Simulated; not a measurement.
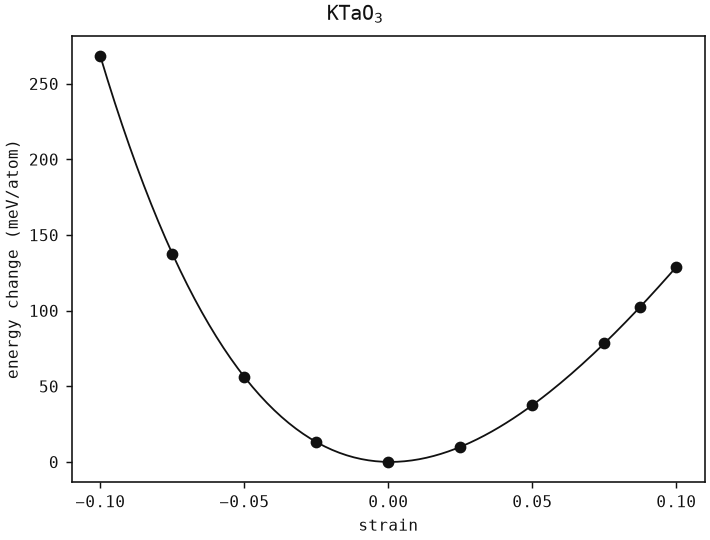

The plot gives the computed energy change against strain for KTaO₃, space group Pm-3m (No. 221).

The given structure:
```yaml
crystal:
  lattice:
    - [3.98830, 0.00000, 0.00000]
    - [0.00000, 3.98830, 0.00000]
    - [0.00000, 0.00000, 3.98830]
  atoms:
    - { symbol: K, position: [0.50000, 0.50000, 0.50000] }
    - { symbol: Ta, position: [0.00000, 0.00000, 0.00000] }
    - { symbol: O, position: [0.50000, 0.00000, 0.00000] }
    - { symbol: O, position: [0.00000, 0.50000, 0.00000] }
    - { symbol: O, position: [0.00000, 0.00000, 0.50000] }
```

How it was computed, with an electronic-structure code: homogeneous strain of a crystal along one Voigt pattern with engineering shear, fractional coordinates fixed, by plane-wave density functional theory with PAW datasets, free energies less that of the undisturbed cell, pressure positive in compression; scalar-relativistic. Level: r2SCAN, no spin polarisation.

- wave cutoff: 500 eV
- k mesh: 6×6×6
- occupations: Gaussian
- smearing width: 0.05 eV
- k shift: (0, 0, 0) (mesh steps)
- start: as given
- strain pattern: (1, 0, 0, 0, 0, 0) (xx yy zz yz xz xy with engineering shear)

From this curve and the settings, what does the calculation give for the tensile stress summed over the strain pattern, pressure and gap on the k mesh at the same points?

The tensile stress summed over the strain pattern rises from −80 GPa at strain −0.1000 to 27 GPa at 0.1000, and changes sign near 0.001. The pressure falls from 34.1 GPa at strain −0.1000 to −13.3 GPa at 0.1000, and changes sign near 0.002. The gap on the k mesh stays open and runs from 2.653 eV at strain −0.1000 to 2.211 eV at 0.1000, with its largest value, 2.654 eV, at −0.0750.

```tsv
strain	tensile stress summed over the strain pattern (GPa)	pressure (GPa)	gap on the k mesh (eV)
-0.1000	-80	34.1	2.653
-0.0750	-53	22.7	2.654
-0.0500	-31	13.6	2.649
-0.0250	-14	6.2	2.640
0.0000	0	0.3	2.629
0.0250	10	-4.4	2.534
0.0500	18	-8.1	2.433
0.0750	23	-11.0	2.325
0.0875	26	-12.3	2.269
0.1000	27	-13.3	2.211
```

Limits of the calculation: reference crystal is not relaxed.

Timing: 10 of the runs behind this (r2SCAN single point; inputs of 5 atoms) took 7.1 to 13 s of wall time each (median 11 s), on one thread of Arm Neoverse V1. Launch command: `dft run input.yaml --threads 1 --pin off --max-ram 2560MiB --backend cpu --events-out ev --progress --plain --runs-dir out`. The hosts were shared, so the times are rough. The program was a development build.
